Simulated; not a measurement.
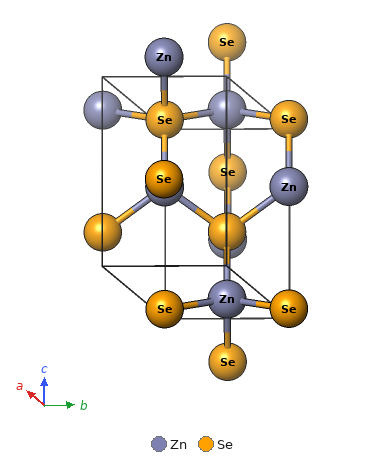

An orthographic ball-and-stick view of the structure, from a general direction. The lines enclose the conventional unit cell; boundary atoms appear with their images. Bonds that leave the box are completed with the atoms at their other ends.

ZnSe, space group P6_3mc (No. 186), a = 3.43 Å, b = 3.43 Å, c = 6.01 Å, α = 90.00°, β = 90.00°, γ = 120.00°.

The numbers come from DFT r2SCAN, scalar-relativistic, plane waves, PAW, using a cutoff energy of 500 eV, a 12×12×6 grid in reciprocal space, Gaussian smearing of 0.02 eV, no spin polarisation.

Does it come out as a metal, or with a gap?

Answer. A semiconductor at this level, with a gap of 1.91 eV.

State the hydrostatic pressure.

Answer. The computed pressure is 60.0 GPa (compressed: it would expand).

The structure comes from a structure listed in the Materials Project. Earlier steps of the study may have refined or changed the cell and positions. It was run through an electronic-structure code as a DFT input.

At this level of theory the cell isn't at rest (compressed, at 60 GPa), so its distances can differ from those at equilibrium, the more so the softer the solid.

Run time: the run behind this (4 atoms in its input, 2 SCF iterations) took 23 s of wall time on one thread of Intel Xeon 6975P-C (Granite Rapids), with a peak memory of 0.55 GiB. The command was `dft run input.yaml --threads 1 --pin off --max-ram 2560MiB --backend cpu --events-out ev --progress --plain --runs-dir out`. The host was shared, and the program was a development build.
